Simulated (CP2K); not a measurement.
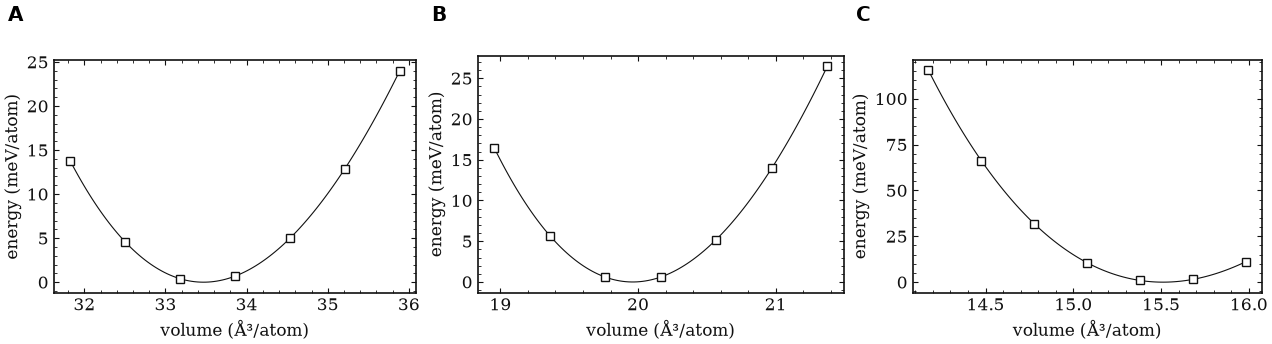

Each panel shows the energy against volume for one of these solids: BiTe, Fm-3m (No. 225); Pt, Fm-3m (No. 225); Si, Fd-3m (No. 227).

Computed with CP2K 2026.2: DFT in Gaussian orbitals with a plane-wave density, no spin polarisation; energies at scaled volumes of the given cell, shape and fractions fixed, counted from the fit's minimum, third-order Birch-Murnaghan fit. Level: r2SCAN.

Question: Match the panels to the solids.

Answer: A is BiTe (energy from 0.40 meV/atom to 23.97 meV/atom, V0 33.47 Å³/atom, B0 49.9 GPa); B is Si (energy from 0.60 meV/atom to 26.45 meV/atom, V0 19.96 Å³/atom, B0 95.2 GPa); C is Pt (energy from 1 meV/atom to 115 meV/atom, V0 15.51 Å³/atom, B0 265 GPa).

For BiTe, limits of the calculation: spin-orbit coupling left out, heavy elements.

For Pt, limits of the calculation: spin-orbit coupling left out, heavy elements.

Timing: 3 timed runs behind this (r2SCAN equation of state) took 11 to 14 min of wall time each, on one thread of various Arm Neoverse and Intel Xeon processors. The hosts were shared, so the times are rough.
